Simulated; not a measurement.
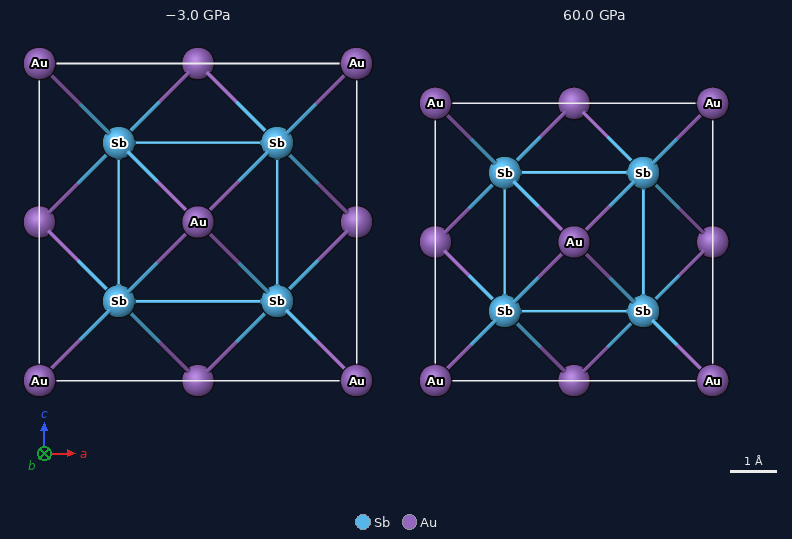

Crystalline Sb₂Au (set up in Fm-3m), relaxed (cell and atoms) at several target pressures. The picture shows the first and the last member. Style: ball-and-stick. Shown: the conventional cell (4 times the calculation's cell), along the b axis. Lengths and directions refer to the drawn axes.

Computed with an electronic-structure code: DFT PBE, scalar-relativistic, plane waves, PAW. (plane-wave cutoff 420 eV; k-point mesh 10 × 10 × 10 at −3.0 to 8.0, 12 × 12 × 12 at 15.0 to 60.0 GPa; occupations gaussian; smearing width 0.1 eV; no spin polarisation; cell and atoms relaxed; force threshold 0.008 eV/Å)

| pressure (GPa) | volume (Å³/atom) | a (Å) |
| --- | --- | --- |
| −3.0 | 28.482 | 6.992 |
| 0.0 | 27.153 | 6.881 |
| 3.0 | 26.142 | 6.795 |
| 8.0 | 24.833 | 6.679 |
| 15.0 | ? | ? |
| 30.0 | 21.468 | 6.363 |
| 60.0 | 19.038 | 6.113 |

### Fill in the missing row.

Murnaghan's form V = V₀(1 + B′P/B₀)^(−1/B′), with V₀ = 27.153 Å³ from the row at zero pressure, fits the other rows with B₀ = 72.6 GPa and B′ = 4.29 (largest miss 0.065 Å³). At 15.0 GPa it gives 27.153 × (1 + 4.29 × 15.0/72.6)^(−1/4.29) = 23.419 Å³ per atom. The calculation gives 23.473 Å³/atom (a = 6.555 Å). The estimate is 0.054 Å³/atom too low. From the first member to the last: Sb–Sb 3.496 → 3.057 Å, Au–Sb 3.027 → 2.647 Å.

The whole series:

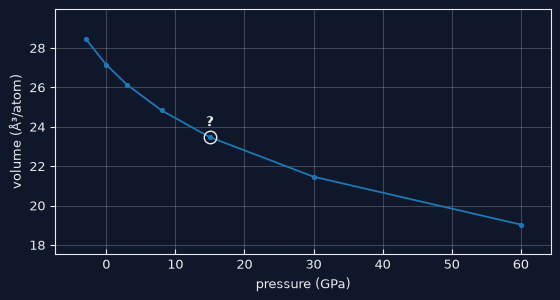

Cost: 7 of the runs behind this (inputs of 3 atoms) needed 16 to 28 s of wall time each (median 23 s), on one thread of Arm Neoverse V1 (where recorded). For example: PBE cell relaxation, 28 s. Launch command of the longest: `dft run input.yaml --threads 1 --pin off --max-ram 2560MiB --backend cpu --events-out ev --progress --plain --runs-dir out`. Some hosts were shared, and the program was a development build.
